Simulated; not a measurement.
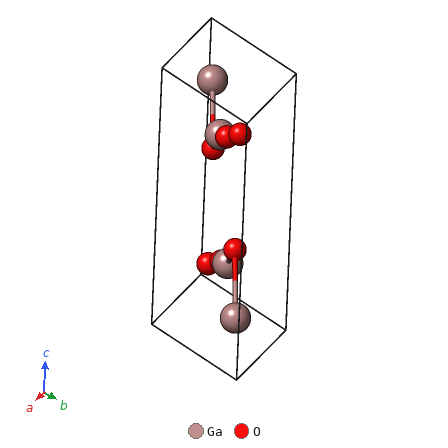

System: a slab cut from Ga₂O₃ (slab content Ga₁₆O₂₂), space group C2/m (No. 12). The picture shows the bulk cell.

Starting cell:
```yaml
crystal:
  lattice:
    - [6.13874, -1.52368, 0.00810]
    - [6.13874, 1.52368, 0.00810]
    - [-1.38573, 0.00000, 5.64286]
  atoms:
    - { symbol: Ga, position: [0.09049, 0.09049, 0.79528] }
    - { symbol: Ga, position: [0.90951, 0.90951, 0.20472] }
    - { symbol: Ga, position: [0.65876, 0.65876, 0.31446] }
    - { symbol: Ga, position: [0.34124, 0.34124, 0.68554] }
    - { symbol: O, position: [0.16524, 0.16524, 0.10954] }
    - { symbol: O, position: [0.83476, 0.83476, 0.89046] }
    - { symbol: O, position: [0.17323, 0.17323, 0.56277] }
    - { symbol: O, position: [0.82677, 0.82677, 0.43723] }
    - { symbol: O, position: [0.49627, 0.49627, 0.25597] }
    - { symbol: O, position: [0.50373, 0.50373, 0.74403] }
```

Method: spacing and rumpling of the atomic planes of a slab cut from the relaxed bulk cell along the Miller plane (conventional indices), bottom to top, after all atoms relax, plane waves with PAW datasets, Γ-centred k mesh. Level: PBEsol, no spin polarisation.

- space group in which the indices count: 12
- Miller index h: 1
- Miller index k: 0
- Miller index l: -1
- top plane: O
- bottom plane: O
- planes: 26
- surface cell: (1, 1)
- slab thickness as cut: 10.04 Å
- vacuum: 15 Å
- surface area: 37.4 Å²
- surface a: 3.047 Å
- surface b: 12.27 Å
- surface angle: 90 °
- slab atoms: 38
- excess atoms: Ga1.33
- wave cutoff: 420 eV
- k mesh: 9×3×1
- occupations: Gaussian
- smearing width: 0.05 eV
- boundary: dipole corrected

What does the calculation give for the spacing change of each pair of planes? The cases: 1–2; 2–3; 3–4; 4–5; 5–6; 6–7; 7–8; 8–9; 9–10; 10–11; 11–12; 12–13; 13–14; 14–15; 15–16; 16–17; 17–18; 18–19; 19–20; 20–21; 21–22; 22–23; 23–24; 24–25; 25–26.

The least value, −0.812 Å, is that of 2–3 and 24–25, and the largest, 0.603 Å, that of 4–5 and 22–23. In rising order: 2–3 (−0.812), 24–25 (−0.812), 6–7 (−0.377), 20–21 (−0.377), 5–6 (−0.186), 21–22 (−0.186), 10–11 (−0.185), 16–17 (−0.185), 13–14 (−0.069), 3–4 (−0.035), 23–24 (−0.035), 8–9 (−0.029), 18–19 (−0.029), 12–13 (0.008), 14–15 (0.008), 9–10 (0.052), 17–18 (0.052), 11–12 (0.194), 15–16 (0.194), 7–8 (0.383), 19–20 (0.383), 1–2 (0.467), 25–26 (0.467), 4–5 (0.603), 22–23 (0.603), in Å. The spacing to next, in Å, is 0.722 for 1–2, −0.280 for 2–3, 0.497 for 3–4, 0.858 for 4–5, 0.124 for 5–6, 0.252 for 6–7, 0.693 for 7–8, 0.226 for 8–9, 0.585 for 9–10, 0.348 for 10–11, 0.449 for 11–12, 0.317 for 12–13, 0.560 for 13–14, 0.317 for 14–15, 0.449 for 15–16, 0.348 for 16–17, 0.585 for 17–18, 0.226 for 18–19, 0.693 for 19–20, 0.252 for 20–21, 0.124 for 21–22, 0.858 for 22–23, 0.497 for 23–24, −0.280 for 24–25 and 0.722 for 25–26. The content of the two planes is O and Ga for 1–2, Ga and Ga2O2 for 2–3, Ga2O2 and Ga for 3–4, Ga and O for 4–5, O and O for 5–6, O and O for 6–7, O and O for 7–8, O and Ga for 8–9, Ga and Ga2O2 for 9–10, Ga2O2 and Ga for 10–11, Ga and O for 11–12, O and O for 12–13, O and O for 13–14, O and O for 14–15, O and Ga for 15–16, Ga and Ga2O2 for 16–17, Ga2O2 and Ga for 17–18, Ga and O for 18–19, O and O for 19–20, O and O for 20–21, O and O for 21–22, O and Ga for 22–23, Ga and Ga2O2 for 23–24, Ga2O2 and Ga for 24–25 and Ga and O for 25–26.

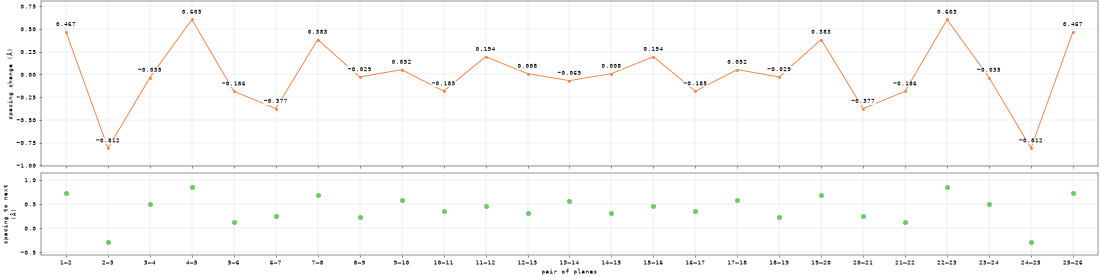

Caveats: a crossing between the sampled k points may be missed; no spin polarisation, a magnetic state may lie lower; odd k mesh can miss points on the zone edge; polar or open-shell cut of an insulator, not reconstructed; the slab's middle relaxes too; xc potential rough in thin density.

Wall-clock times: PBEsol single point (2 runs, 10 to 38 atoms), 74 s to 3.8 min each on 1 to 4 threads; PBEsol cell relaxation (10 atoms), 16 min on one thread; PBEsol relaxation (38 atoms), 23 min on 4 threads. They ran on Intel Xeon 6975P-C (Granite Rapids) or Intel Xeon at 2.5 GHz (Skylake/Cascade Lake). Launch command of the longest: `dft run input.yaml --threads 4 --pin off --max-ram 10240MiB --backend cpu --events-out ev --progress --plain --runs-dir out`. The times give a sense of scale, and aren't a controlled comparison. The hosts were shared, so the times are rough. The program was a development build.
